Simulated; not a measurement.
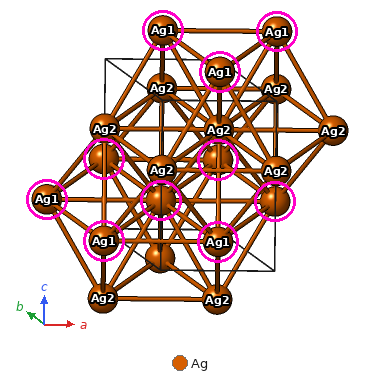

The system is Ag (P6_3/mmc, No. 194; 2 atoms in the cell); the picture shows the reference structure. Atom Ag1 is moved over a plane while all other atoms and the cell stay fixed (its periodic images move with it) (x along [1 0 0], y along [1 2 0], z along [0 0 1] of the conventional cell). Coordinates scanned: (1) shift of Ag1 along x; (2) shift of Ag1 along y. Grid: 5 × 5 points; 15 points were computed and 10 follow by symmetry. Points are written as (first, second). Energies: meV per cell, counted from the lowest grid point. The reference cell is the one listed in the database, not relaxed at this level. All numbers below come from an electronic-structure code, DFT PBE, scalar-relativistic, plane waves, PAW. Settings: cutoff 420 eV, k-mesh 18×18×10 in the order of the run's cell vectors, gaussian smearing 0.15 eV, no spin polarisation.

Its coordinates:

```xyz
2
Lattice="2.9300 0.0000 0.0000 -1.4650 2.5375 0.0000 0.0000 0.0000 4.7900" Properties=species:S:1:pos:R:3 pbc="T T T"
Ag    0.0000    1.6916    1.1975
Ag    1.4650    0.8458    3.5925
```

Range: shift of Ag1 along x from −0.6 to 0.6 Å; shift of Ag1 along y from −0.6 to 0.6 Å.

What will the energy surface look like?

The lowest grid point is at (0.0 Å, 0.0 Å). It is the only kind of minimum in the scanned range. The highest grid point, (−0.6 Å, −0.6 Å), lies 402 meV above the lowest. Near the minimum the well is nearly round, with a curvature of about 0.85 eV/Å².

```tsv
shift of Ag1 along y ↓, shift of Ag1 along x →	−0.6	−0.3	0.0	0.3	0.6
0.6	136	196	221	196	136
0.3	79	54	48	54	79
0.0	145	37	0	37	145
−0.3	280	95	27	95	280
−0.6	402	159	70	159	402
```

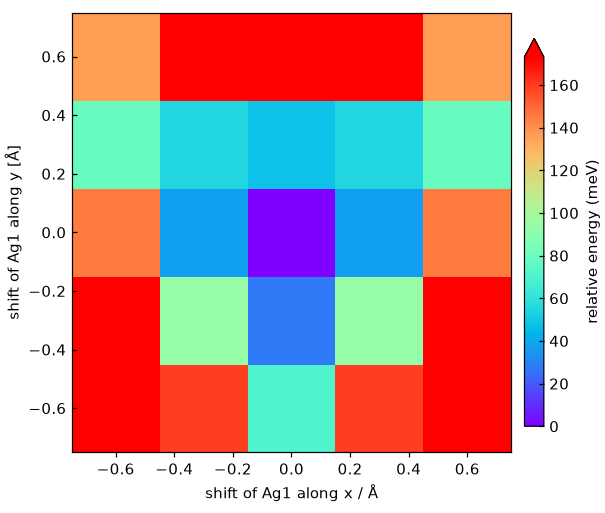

In the figure: one coloured cell a grid point, one colour for all values above the top of the scale.
